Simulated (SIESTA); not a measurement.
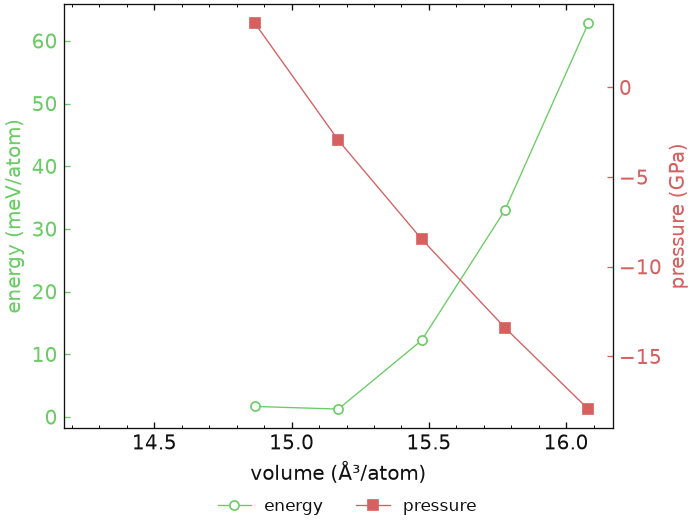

Plotted: energy and pressure against volume for MoPt, space group Pmma (No. 51).

Structure:
```
CELL_PARAMETERS angstrom
4.47661 0.00000 0.00000
0.00000 2.73373 0.00000
0.00000 0.00000 4.95840
ATOMIC_POSITIONS crystal
Pt 0.75000 0.50000 0.33727
Pt 0.25000 0.50000 0.66273
Mo 0.75000 0.00000 0.83825
Mo 0.25000 0.00000 0.16175
```

Computed with SIESTA 5.4.2: DFT in numerical atomic orbitals with pseudopotentials, no spin polarisation; energies at scaled volumes of the given cell, shape and fractions fixed, counted from the fit's minimum, third-order Birch-Murnaghan fit. Level: PBEsol.

- k mesh: 6×10×6
- occupations: Fermi–Dirac
- smearing width: 0.05 eV
- potentials: PseudoDojo 0.4 standard, converted to PSML, two zetas on semicore shells
- program settings: basis DZP, mesh cutoff 800 Ry

The points at volume 14.26 Å³/atom and 14.56 Å³/atom are left out of the plot. What values does the calculation give there?

```json
{"volume (Å³/atom)": "14.26", "energy (meV/atom)": "42.71", "pressure (GPa)": "18.69"}
{"volume (Å³/atom)": "14.56", "energy (meV/atom)": "15.06", "pressure (GPa)": "10.69"}
```

Note: mulliken charges of long orbitals; short basis over semicore shells; spin-orbit coupling left out, heavy elements; the atomic fractions, and in a volume scan the shape, are frozen while scaling, which makes layered, chain and framework solids too stiff.

The PBEsol equation of state behind this (4 atoms in its input) took 17 min of wall time on one thread of Intel Xeon 6975P-C (Granite Rapids). The host was shared, so the time is rough.
